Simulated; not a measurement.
```yaml
crystal:
  lattice:
    - [-4.36799, 2.18399, 2.18399]
    - [0.00000, 2.18399, -2.18399]
    - [-8.37212, -8.91790, -8.91790]
  atoms:
    - { symbol: Al, position: [0.82813, 0.50000, 0.93753] }
    - { symbol: Al, position: [0.32813, 0.00000, 0.93753] }
    - { symbol: Al, position: [0.92538, 0.00000, 0.10420] }
    - { symbol: Al, position: [0.42538, 0.50000, 0.10420] }
    - { symbol: Al, position: [0.64758, 0.00000, 0.77087] }
    - { symbol: Al, position: [0.14758, 0.50000, 0.77087] }
    - { symbol: Al, position: [0.78648, 0.50000, 0.43753] }
    - { symbol: Al, position: [0.28648, 0.00000, 0.43753] }
    - { symbol: Al, position: [0.96703, 0.00000, 0.60420] }
    - { symbol: Al, position: [0.46703, 0.50000, 0.60420] }
    - { symbol: Al, position: [0.60593, 0.00000, 0.27087] }
    - { symbol: Al, position: [0.10593, 0.50000, 0.27087] }
    - { symbol: N, position: [0.79689, 0.50000, 0.56253] }
    - { symbol: N, position: [0.29689, 0.00000, 0.56253] }
    - { symbol: N, position: [0.97744, 0.00000, 0.72920] }
    - { symbol: N, position: [0.47744, 0.50000, 0.72920] }
    - { symbol: N, position: [0.61634, 0.00000, 0.39587] }
    - { symbol: N, position: [0.11634, 0.50000, 0.39587] }
    - { symbol: N, position: [0.75524, 0.50000, 0.06253] }
    - { symbol: N, position: [0.25524, 0.00000, 0.06253] }
    - { symbol: N, position: [0.93579, 0.00000, 0.22920] }
    - { symbol: N, position: [0.43579, 0.50000, 0.22920] }
    - { symbol: N, position: [0.65799, 0.00000, 0.89587] }
    - { symbol: N, position: [0.15799, 0.50000, 0.89587] }
```

Space group Cm; a cell that goes back to a database of computed crystals (as listed there, or changed since), not necessarily the ambient phase; not relaxed (largest force 0.8 eV/Å); computed pressure about 4 GPa in this cell.

Computed with DFT PBE, scalar-relativistic, plane waves, PAW.

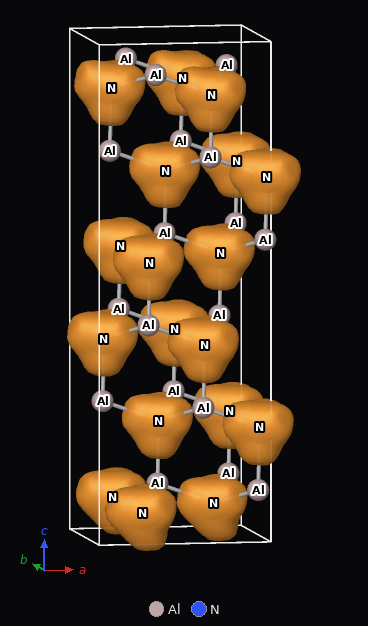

AlN. Isosurface of the electron localisation function at 0.75 (orange), seen slightly off an axis. Core shells and regions of very low density are left out. Sticks mark near contacts.

Core electrons are frozen (PAW), and the valence fields are smoothed inside the atomic spheres.

**Describe the localisation domains.**

The ELF exceeds this value in twelve regions on N in which the atom's valence shell and bonds are merged, counted in one cell of 24 atoms. Regions shared between cells count once. Profiles from the grid: Al–N (1.89 Å): the ELF peaks at about 0.90 in the valence shell of N, 0.8 Å from its nucleus, and is about 0.85 at the midpoint. Al–N (1.94 Å): the ELF peaks at about 0.90 in the valence shell of N, 0.8 Å from its nucleus, and is about 0.85 at the midpoint.

**Metal or insulator at this level of theory?**

It is gapped, with a Kohn–Sham gap of 3.2 eV at the computed k-points, an upper bound to the gap of this method.

Timing: the PBE single point behind this (12 atoms in its input) took 8.7 s of wall time on 2 threads of Intel Xeon Platinum 8259CL (Skylake/Cascade Lake), with a peak memory of 0.5 GiB. Launch command: `dft run input.yaml --threads 2 --pin off --max-ram 5120MiB --backend cpu --events-out ev --progress --plain --runs-dir out`. The host was shared, so the time is rough. The program was a development build.
